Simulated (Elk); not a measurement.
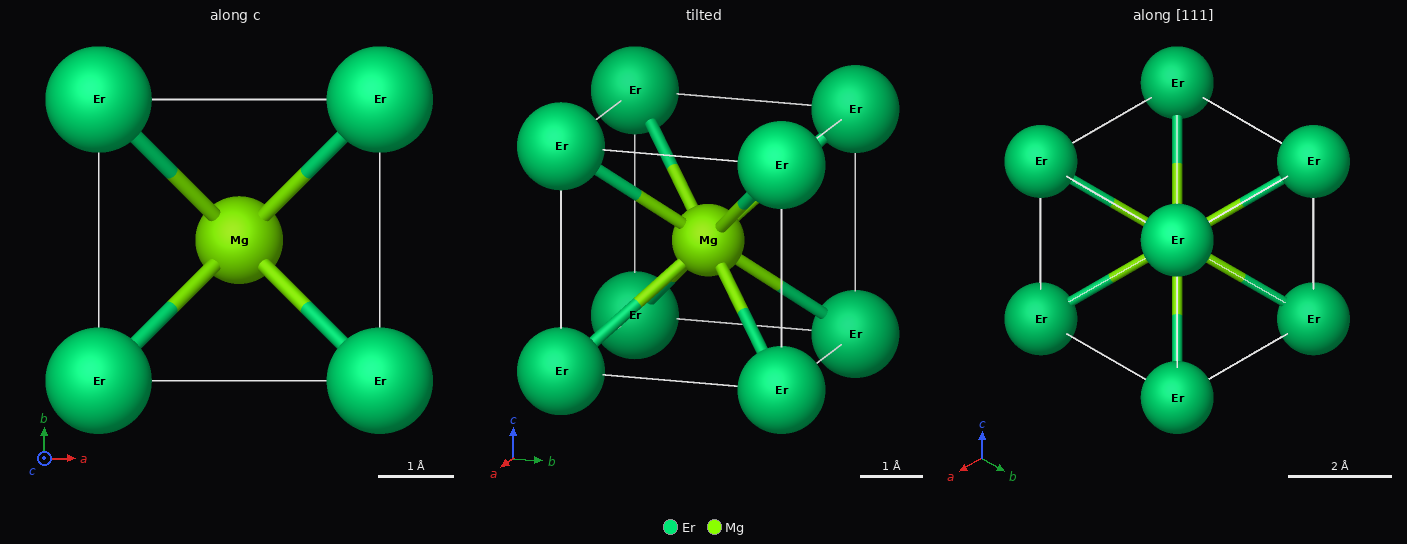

This ball-and-stick model is shown along the c axis, slightly off an axis and along [111]. One conventional unit cell is framed, with atoms on its boundary repeated.

Counted as bonded: Er–Mg up to 3.65 Å (cut-off distances).

Q: Determine the stoichiometry.

A: ErMg. The cell holds 1 Er, 1 Mg, counting shared atoms by their share.

Q: Which prototype does it follow?

A: Caesium chloride (CsCl, B2) type.

Q: What surrounds each Mg atom?

A: Eight Er in a cubic arrangement at about 3.3 Å.

Q: Is the bonded network molecular, chain-like, layered or three-dimensional?

A: The bonds build a three-dimensional framework.

Starting structure: a structure as deposited in the Crystallography Open Database. Earlier steps of the study may have refined or changed the cell and positions. Elk was used for an electronic-structure calculation on it.

The Elk run behind this (2 atoms in its input) took 3.7 min of wall time on one thread (processor not recorded).
